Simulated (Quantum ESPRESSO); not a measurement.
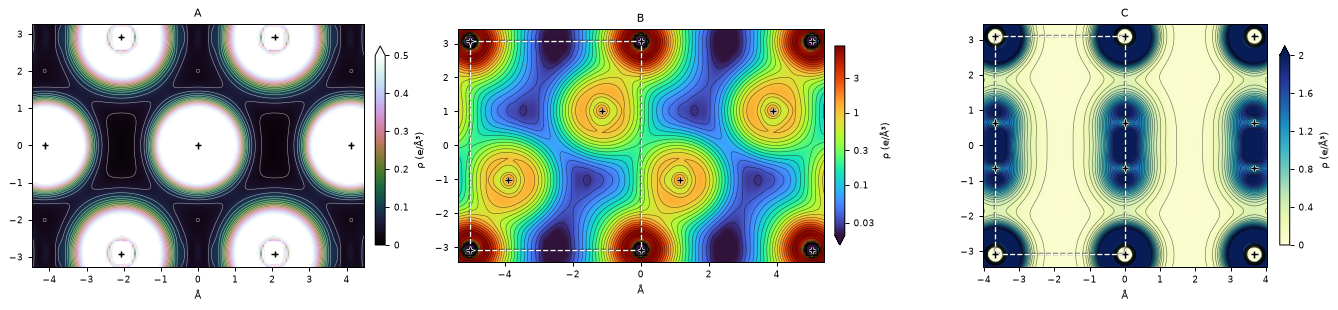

The valence pseudo-density of 3 systems, each on a plane through atoms (crosses mark nuclei in the plane).

Computed with Kohn-Sham DFT of a periodic cell, PBE, SSSP 1.3 efficiency PBE in Quantum ESPRESSO 7.5.

System 1: RbBr, the (101̄) plane of the conventional cell. Space group Pm-3m; a structure from a database of computed crystals, not necessarily the ambient phase.

System 2: YC₂, the (100) plane of the conventional cell. Space group I4/mmm.

```
CELL_PARAMETERS angstrom
3.67710 0.00000 0.00000
0.00000 3.67710 0.00000
0.00000 0.00000 6.18820
ATOMIC_POSITIONS crystal
Y 0.00000 0.00000 0.00000
Y 0.50000 0.50000 0.50000
C 0.00000 0.00000 0.60490
C 0.50000 0.50000 0.10490
C 0.00000 0.00000 0.39510
C 0.50000 0.50000 0.89510
```

System 3: PtS₂, the (110) plane of the conventional cell. Space group P-3m1; not relaxed (largest force 1.2 eV/Å); computed pressure about 11 GPa in this cell.

```
CELL_PARAMETERS angstrom
3.54320 0.00000 0.00000
-1.77160 3.06850 0.00000
0.00000 0.00000 5.03880
ATOMIC_POSITIONS crystal
Pt 0.00000 0.00000 0.00000
S 0.66667 0.33333 0.77300
S 0.33333 0.66667 0.22700
```

Question: Match each panel to its system.

Answer: Panel A is system 1, RbBr: the plane holds Rb and Br. Rb–Br (3.57 Å): ρ is about 0.06 e/Å³ halfway. Panel B is system 3, PtS₂: the plane holds Pt and S. Pt–S (2.34 Å): ρ at the midpoint is about 0.73 e/Å³. Panel C is system 2, YC₂: the plane holds Y and C. C–C (1.30 Å): the density is about 2.5 e/Å³ at the midpoint.

Time and hardware: 3 timed runs behind this (PBE single point; inputs of 2 to 3 atoms) took 23 to 69 s of wall time each, on one thread of Arm Neoverse V1. The hosts were shared, so the times are rough.
